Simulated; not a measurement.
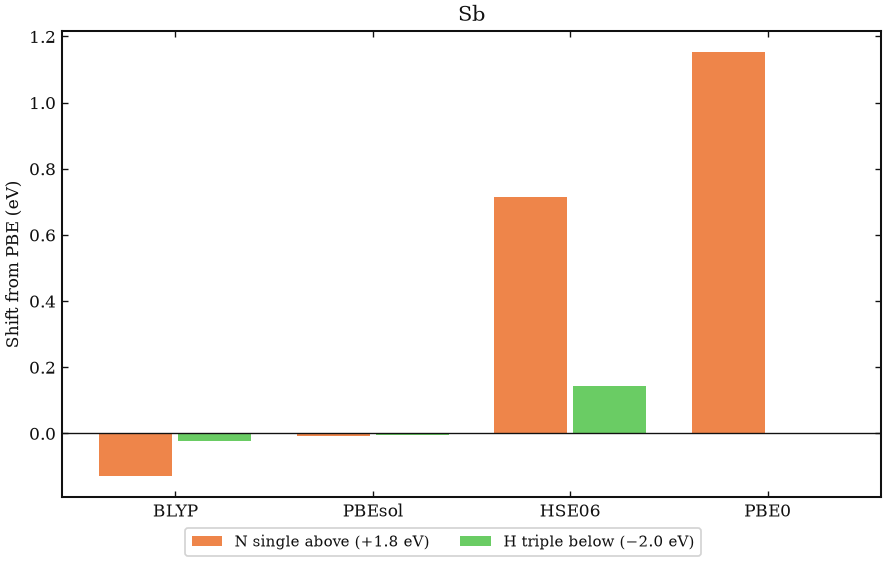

Levels near the Fermi level of bcc Sb, space group Im-3m (No. 229), 1 atom in the primitive cell (cubic a = 3.743 Å), a metal, by five methods on one cell, as shifts from PBE. Each level is counted from the Fermi level of its run and named by k point, degeneracy (spin aside) and side; the legend gives its PBE energy.

Which method departs most from PBE, and how?

Answer. PBE0: it moves N single above by +1.15 eV and H triple below by 0.00 eV.

```
method  N single above (eV)  H triple below (eV)
  BLYP                 1.64                −2.06
   PBE                 1.77                −2.03
PBEsol                 1.76                −2.04
 HSE06                 2.48                −1.89
  PBE0                 2.92                −2.04
```

Settings. BLYP: built-in PAW, 10×10×10 k mesh, 420 eV cutoff, Fermi-Dirac smearing of 0.05 eV. PBE: built-in PAW, 10×10×10 k mesh, 420 eV cutoff, Gaussian smearing of 0.013 eV. PBEsol: built-in PAW, 10×10×10 k mesh, 420 eV cutoff, Fermi-Dirac smearing of 0.05 eV. HSE06: built-in PAW, 6×6×6 k mesh, 420 eV cutoff, Fermi-Dirac smearing of 0.05 eV. PBE0: built-in PAW, 6×6×6 k mesh, 420 eV cutoff, Fermi-Dirac smearing of 0.05 eV. No run carries moments or holds spin-orbit coupling.

Spin-orbit coupling is left out, which matters for Sb. This isn't the form of Sb at room conditions, which is rhombohedral. BLYP, PBEsol, HSE06 and PBE0: the PAW data sets were made with another functional. HSE06 and PBE0: the k mesh is coarse, so the values aren't converged, least of all with exact exchange. PBE0: unscreened exact exchange wrongly thins out the states at the Fermi level of a metal. The meshes or smearings differ, which moves the Fermi levels.

Wall time of the runs: PBE single point, 0.49 s; BLYP band structure, 1.1 s; PBEsol single point, 5.3 s; HSE06 single point, 9.5 s; PBE0 single point, 62 s. They ran on 2 threads of various AMD EPYC, Arm Neoverse and Intel Xeon processors. Launch command: `dft run input.yaml --threads 2 --pin off --max-ram 5632MiB --backend cpu --events-out ev --progress --plain --runs-dir out`. Each time covers all that its run computed. The hosts were shared with other jobs. The program was a development build.
